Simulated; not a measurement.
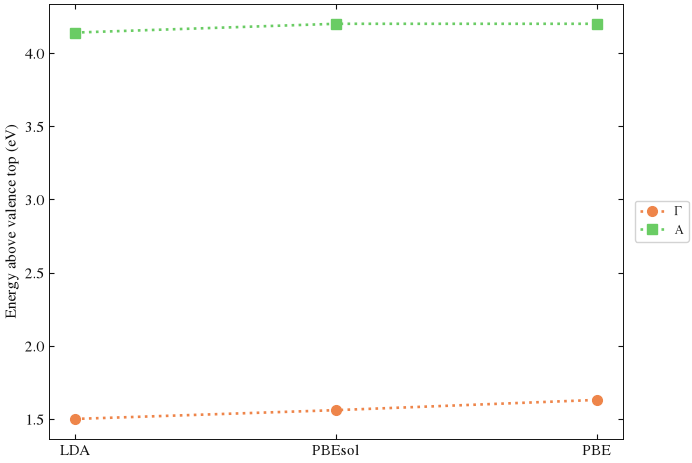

Lowest conduction level at each named k point, counted from the valence-band top at A, by several methods on one cell of La2O3, space group P321, 5 atoms in the cell; a = 6.370 Å, c = 3.290 Å (hexagonal axes). All runs are without spin-orbit coupling and carry no moments.

```csv
method,program,Γ (eV),A (eV)
LDA,unnamed code,1.50,4.14
PBEsol,unnamed code,1.56,4.20
PBE,unnamed code,1.63,4.20
```

### What does r2SCAN give? It was run as: r2SCAN, all-electron LAPW, 5×5×8 k mesh, Fermi-Dirac smearing of 0.05 eV.

A meta-GGA of this kind opens the gap over the LDA and GGA values shown, the highest of which is 1.63 eV (PBE) at Γ. r2SCAN gives 1.96 eV at Γ and 4.77 eV at A, which is +0.33 eV from PBE at Γ.

### How do the methods rank at Γ?

From low to high: LDA 1.50, PBEsol 1.56, PBE 1.63, r2SCAN 1.96 eV.

### Do the methods agree on which of these conduction levels is lowest?

Yes: all put it at Γ.

Settings. LDA: built-in PAW, 5×5×8 k mesh, 420 eV cutoff, Fermi-Dirac smearing of 0.05 eV. PBEsol: built-in PAW, 5×5×8 k mesh, 420 eV cutoff, Fermi-Dirac smearing of 0.05 eV. PBE: built-in PAW, 5×5×8 k mesh, 420 eV cutoff, Fermi-Dirac smearing of 0.05 eV.

The runs come from different bases, which adds differences of its own. Spin-orbit coupling is left out, which matters for La. Semilocal functionals put the empty 4f levels of La too low. LDA, GGA and most meta-GGA functionals understate gaps. The usual form of La2O3 is the A type (P-3m1). LDA and PBEsol: the PAW data sets were made with another functional.

Wall-clock times with 5 atoms in the input: PBE band structure, 19 s on one thread; PBEsol band structure, 20 s on one thread; r2SCAN band structure, 28 s on 4 threads; LDA band structure, 30 s on one thread. They ran on AMD EPYC 7R43 (Zen 3) or Intel Xeon at 2.3 GHz. The times give a sense of scale, and aren't a controlled comparison. The hosts were shared, so the times are rough. The program was a development build.
